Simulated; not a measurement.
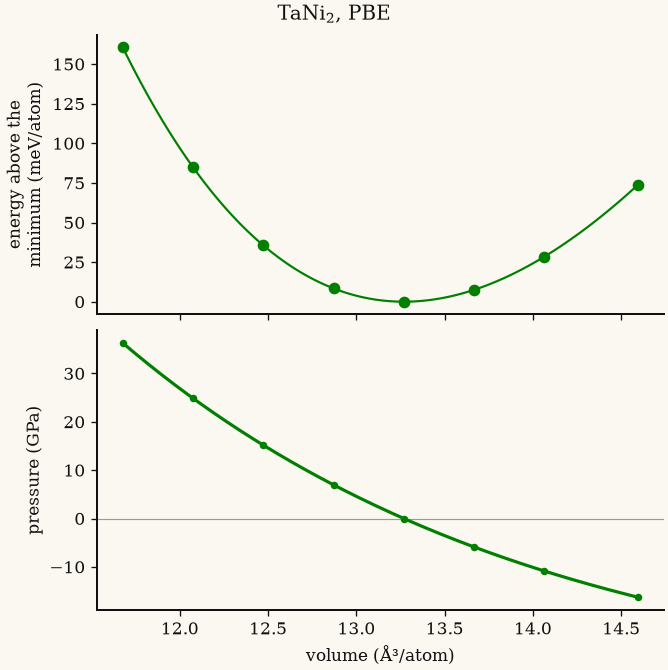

The figure shows the energy above the minimum and pressure against volume for TaNi₂, space group I4/mmm (No. 139).

Cell as given: a = 4.542 Å, b = 4.542 Å, c = 4.542 Å, α = 139.09°, β = 139.09°, γ = 59.24°; 3 atoms.

Computed with an electronic-structure code: third-order Birch-Murnaghan fit to density functional energies at scaled volumes of the given relaxed cell, shape and atoms relaxed at each volume (as far as symmetry leaves them free); energies count from the fitted minimum; plane waves with PAW datasets, Γ-centred k mesh. Level: PBE, no spin polarisation.

| setting | value |
| --- | --- |
| wave cutoff | 420 eV |
| k mesh | 18×18×18 |
| occupations | Gaussian |
| smearing width | 0.1 eV |

Tabulate the plotted points.

```tsv
volume (Å³/atom)	energy above the minimum (meV/atom)	pressure (GPa)
11.677	160.5	36.30
12.075	84.9	24.86
12.473	35.5	15.17
12.871	8.4	6.96
13.269	0.0	0.00
13.667	7.5	-5.89
14.065	28.5	-10.86
14.596	73.9	-16.29
```

Note: no spin polarisation, a magnetic state may lie lower.

Wall time of the runs with 3 atoms in the input, where recorded: PBE fixed-volume relaxation (7 runs), 39 to 55 s each; PBE cell relaxation, 78 s. They ran on one thread of AMD EPYC 9R45 (Zen 5). The times give a sense of scale, and aren't a controlled comparison. The hosts were shared, and the program was a development build.
